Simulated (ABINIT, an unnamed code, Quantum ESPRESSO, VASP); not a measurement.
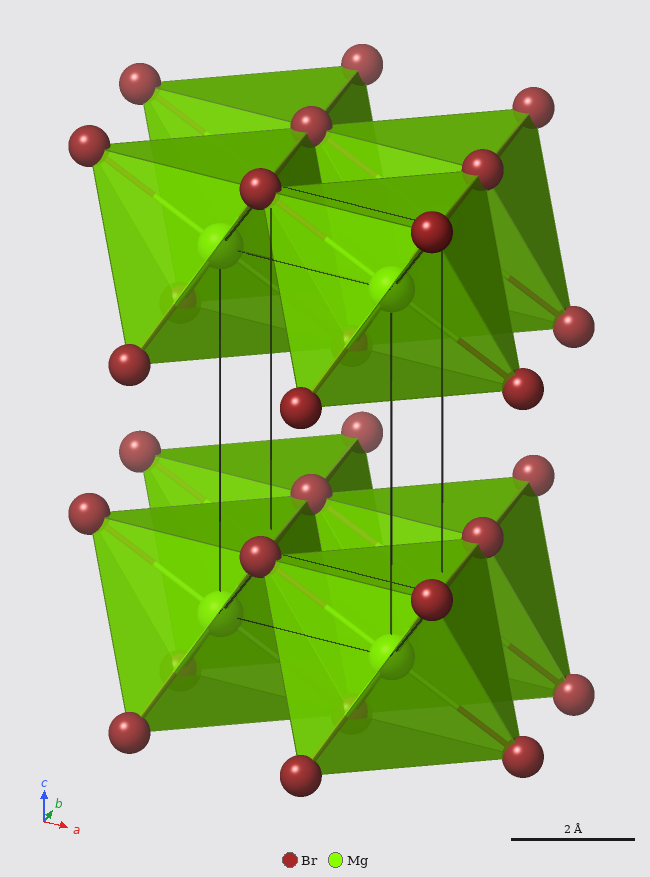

MgBr₂, cadmium iodide (CdI₂, 1T) type, space group P-3m1 (No. 164), a = 3.810 Å, b = 3.810 Å, c = 6.260 Å, α = 90.00°, β = 90.00°, γ = 120.00°. View slightly off an axis, drawn as a polyhedral model. Atoms at the boundary of the conventional unit cell (the box) are drawn once for each face, edge or corner they touch. Some atoms of the next cells are drawn as well. The cell is a structure as deposited in the Crystallography Open Database.

One fixed geometry in four programs or potential sets. Alike in all runs: functional PBE; k mesh 8 × 8 × 5 on the run's cell of 3 atoms; occupations fermi-dirac, width 0.05 eV; no spin polarisation; no spin-orbit coupling.

```tsv
program	gap (eV)	pressure (GPa)
unnamed-code LAPW (all-electron)	?	?
ABINIT (JTH PAW PBE v2.0)	4.27	0.7
VASP (PBE potentials, release 64 Br, Mg)	4.26	0.7
Quantum ESPRESSO (SSSP 1.3 efficiency)	4.26	0.7
```

**What does unnamed-code LAPW (all-electron) give?**

A gap of 4.27 eV and a pressure of 0.8 GPa. The other rows span 4.26 to 4.27 eV and 0.7 to 0.7 GPa.

Gaps are the least found on the k-mesh; a mesh with odd divisions misses some points on the zone boundary, so where the band edges lie there the true gap is smaller. Plane-wave pressures hold the error of each finite cutoff.

Caveat: GGAs such as PBE, without a dispersion term, bind van der Waals layers too weakly, while LDA tends to overbind them.

How long it took:

- unnamed code: 9.9 s of wall time on 2 threads of an Arm Neoverse V1, started by `dft run input.yaml --threads 2 --pin off --max-ram 6144MiB --backend cpu --events-out ev --progress --plain --runs-dir out`.
- ABINIT: started by `abinit run.abi > log 2>&1`.
- VASP: started by `mpirun -np 1 vasp_std > vasp.out`.

Time is that of a single run on a shared host, so it is rough. A run may also have computed things that aren't shown. The unnamed code was a development build. The version of Quantum ESPRESSO was 7.5.
